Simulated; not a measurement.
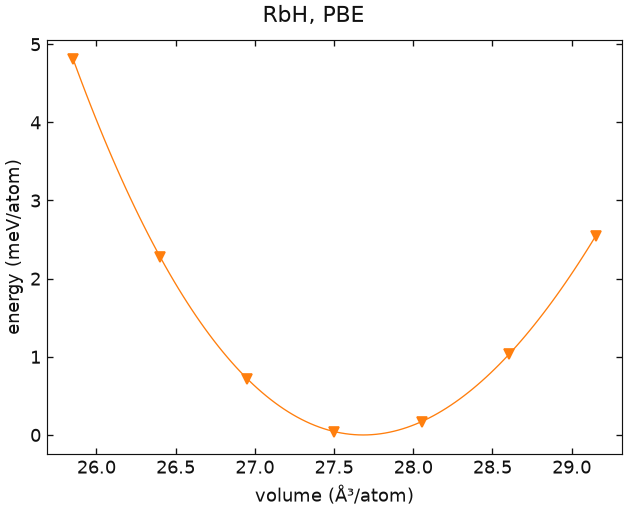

The picture above shows the energy against volume for RbH, space group Fm-3m (No. 225).

Cell as given: a = 4.269 Å, b = 4.269 Å, c = 4.269 Å, α = 60.00°, β = 60.00°, γ = 60.00°; 2 atoms.

Calculation: all-electron LAPW DFT, no spin polarisation; energies at scaled volumes of the given cell, shape and fractions fixed, counted from the fit's minimum, third-order Birch-Murnaghan fit. Level: PBE.

k mesh 8×8×8; occupations Fermi–Dirac; smearing width 0.05 eV; potentials all electron LAPW, scalar relativistic; program settings basis error eV/atom 0.0005.

This calculation gives: equilibrium volume 27.68 Å³/atom and bulk modulus 11.4 GPa.

Now Rb is replaced by Li on all its sites, which gives LiH in the same structure. The second calculation uses k mesh 11×11×11. How do these quantities change?

The equilibrium volume falls from 27.68 to 8.04 Å³/atom (−71 %) and the bulk modulus rises from 11.4 to 36.2 GPa (+218 %).

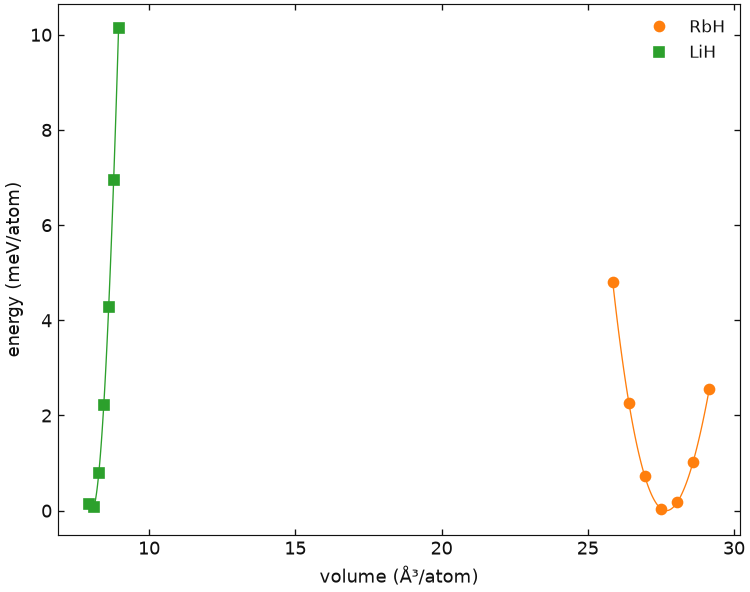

The two results together.

V0 and the bulk modulus come from third-order Birch–Murnaghan fits.

Of two timed runs behind this (PBE equation of state; inputs of 2 atoms), the shorter needed 5.1 s of wall time and the longer 22 s, on one thread of AMD EPYC 9R45 (Zen 5) or Intel Xeon Platinum 8375C (Ice Lake). The hosts were shared, and the program was a development build.
